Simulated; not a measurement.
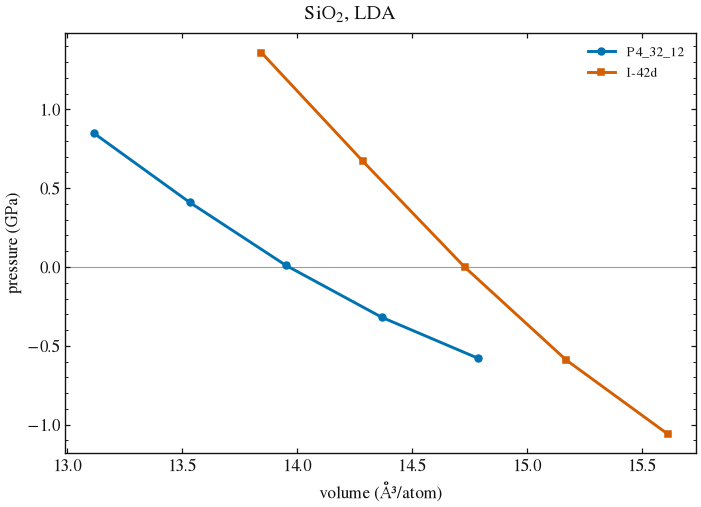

How it was computed, with an electronic-structure code: third-order Birch-Murnaghan fit to density functional energies at scaled volumes of the given relaxed cell, shape and atoms relaxed at each volume (as far as symmetry leaves them free); energies count from the fitted minimum; plane waves with PAW datasets, Γ-centred k mesh. Level: LDA, no spin polarisation.

- wave cutoff: 420 eV
- occupations: Gaussian
- smearing width: 0.02 eV

Figure. Pressure against volume, with one curve for each structure, for SiO₂.

Settings that differ: P4_32_12: k mesh 6×6×4; I-42d: k mesh 8×8×8.

The fitted equilibrium volumes, smallest first, are P4_32_12 14.00, I-42d 14.74 Å³/atom. The fitted bulk moduli, smallest first, are P4_32_12 11.2, I-42d 19.5 GPa. For P4_32_12, the pressure falls from 0.85 GPa at volume 13.116 Å³/atom to −0.58 GPa at 14.790 Å³/atom, and changes sign near 13.97 Å³/atom. For I-42d, the pressure falls from 1.36 GPa at volume 13.846 Å³/atom to −1.06 GPa at 15.614 Å³/atom, and changes sign near 14.73 Å³/atom.

Time and hardware: 10 of the runs behind this (inputs of 6 to 12 atoms) needed 35 s to 7.9 min of wall time each (median 2.2 min), on 1 to 2 threads of various AMD EPYC and Intel Xeon processors. The hosts were shared, so the times are rough. The program was a development build.
